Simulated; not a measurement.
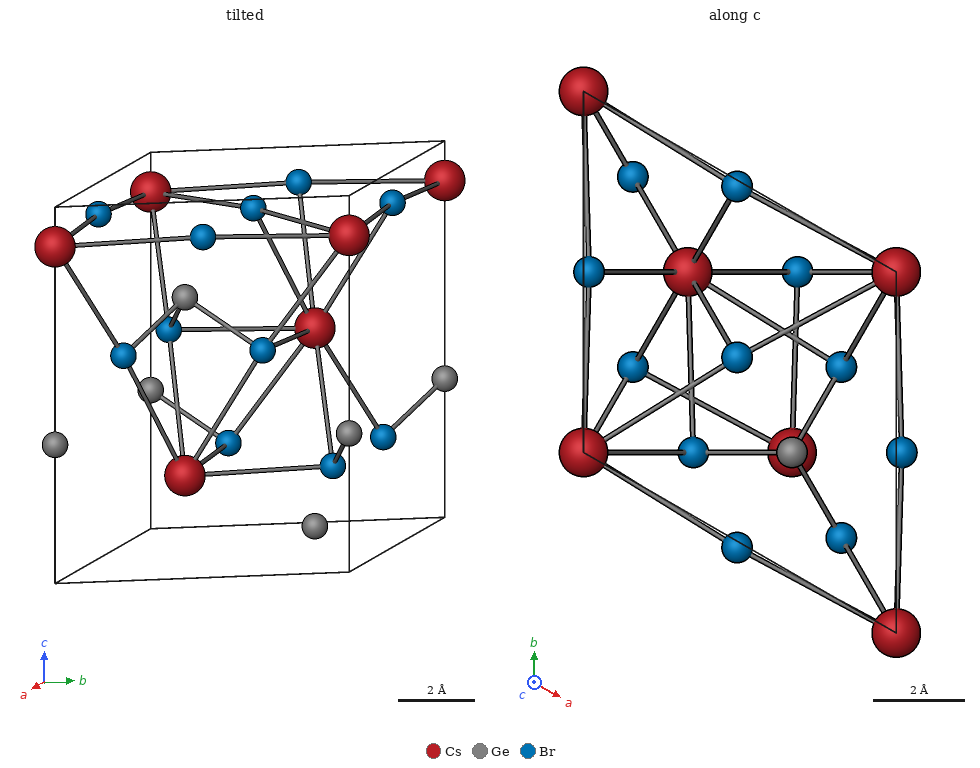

The crystal in a ball-and-stick representation, seen slightly off an axis and along the c axis. The edges of the conventional unit cell are marked.

CsGeBr3, space group R3m (No. 160), a = 7.957 Å, b = 7.957 Å, c = 10.178 Å, α = 90.00°, β = 90.00°, γ = 120.00°. The model was built from a structure listed in the Materials Project. Earlier steps of the study, as a rule a relaxation of our own, may have changed the cell and positions, so they can lie some per cent off the listed ones. A calculation with the program used it as input.

This one geometry was computed with an electronic-structure code (DFT, plane waves, PAW) at six levels of theory: HSE06, LDA, PBE with spin-orbit coupling, r2SCAN, PBE and LC-wPBE. It was relaxed beforehand with r2SCAN.

Which level gives the highest pressure at this volume, and what does that say about its equilibrium volume?

Answer. Highest: PBE with spin-orbit coupling (0.8 GPa) and PBE (0.8 GPa), which points to the largest equilibrium volume. Lowest, with the smallest volume: LDA (-1.8 GPa). Levels within 0.5 GPa of each other can't be told apart.

How does the band gap change with the level of theory?

Answer. LDA: a gap of 1.27 eV, direct; PBE with spin-orbit coupling: a gap of 1.33 eV, direct; PBE: a gap of 1.37 eV, direct; r2SCAN: a gap of 1.66 eV, direct; HSE06: a gap of 2.00 eV, direct; LC-wPBE: a gap of 6.32 eV, direct.

Collect the results in a table.

Answer.
| level | cutoff (eV) | k-mesh of the run's cell | gap (eV) | pressure (GPa) |
| --- | --- | --- | --- | --- |
| HSE06 | 420 | 4×4×4 | 2.00 | 0.3 |
| LDA | 420 | 4×4×4 | 1.27 | -1.8 |
| PBE with spin-orbit coupling | 420 | 4×4×4 | 1.33 | 0.8 |
| r2SCAN | 500 | 4×4×4 | 1.66 | 0.0 |
| PBE | 420 | 4×4×4 | 1.37 | 0.8 |
| LC-wPBE | 420 | 4×4×4 | 6.32 | -0.3 |

Gaps are taken on the k-mesh, the band path or extra points of each run.

Time and hardware: 6 timed runs behind this (inputs of 5 atoms) took 2.9 s to 2.4 min of wall time each (median 11 s), on 4 threads of Intel Xeon Platinum 8488C (Sapphire Rapids). Of these: LDA single point, 2.9 s; PBE band structure, 4.7 s; r2SCAN single point, 5.5 s; LC-wPBE single point, 2 min; HSE06 single point, 2.4 min. Launch command: `dft run input.yaml --threads 4 --pin off --max-ram 5529MiB --backend cpu --events-out ev --progress --plain --runs-dir out`. This isn't a like-for-like benchmark. The hosts were shared with other jobs. The program was a development build.
